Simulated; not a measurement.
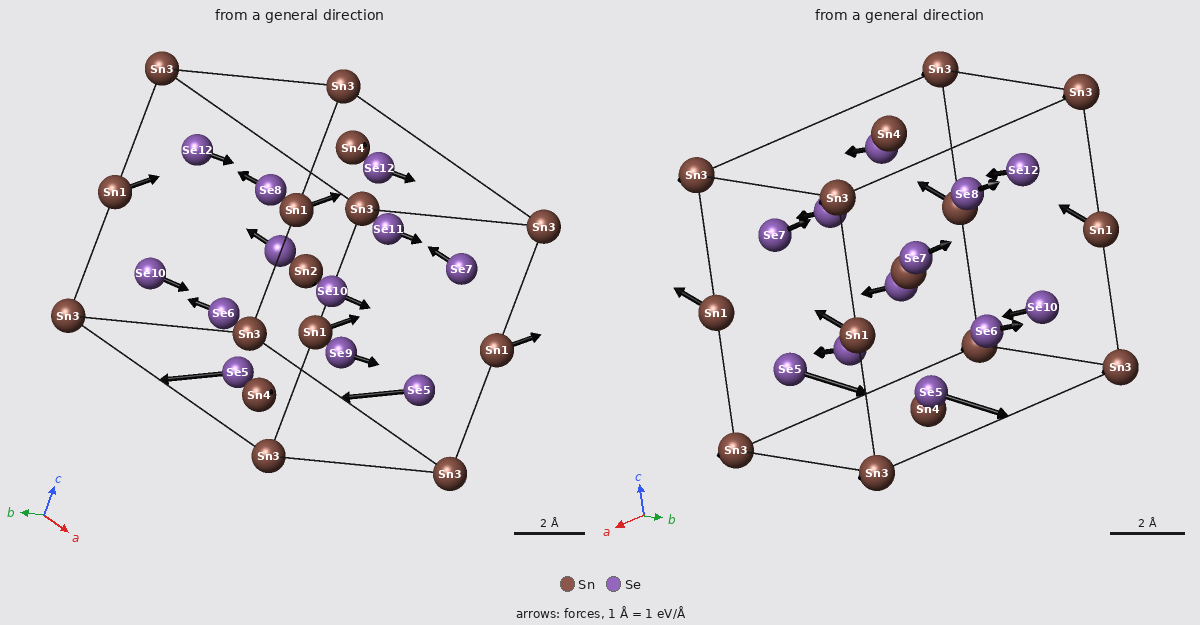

This spheres-only model is shown from two general directions. The parallelepiped is the simulation cell. The arrows are the computed forces on the atoms.

System: SnSe$_{2}$. Results below were computed with an electronic-structure code, DFT PBE, scalar-relativistic, plane waves, PAW; the settings were an energy cutoff of 420 eV, k-points on a 6×6×6 grid, Gaussian smearing of 0.05 eV, no spin polarisation.

**Would an optimiser stop at this geometry?**

No. The atoms still feel forces of up to about 1.9 eV/Å, far above a usual threshold of 0.01 to 0.03 eV/Å.

**Identify the atom with the maximum force.**

Se5, about 1.9 eV/Å.

The structure comes from a structure as deposited in the Crystallography Open Database. The cell was then strained or its atoms displaced on purpose. The program was used for an electronic-structure calculation on it.

Time and hardware: a run of the PBE single point behind this (12 atoms in its input) needed 96 s (wall time) on 2 threads of Intel Xeon Platinum 8488C (Sapphire Rapids), with a peak memory of 1.8 GiB. The host was shared, and the program was a development build.
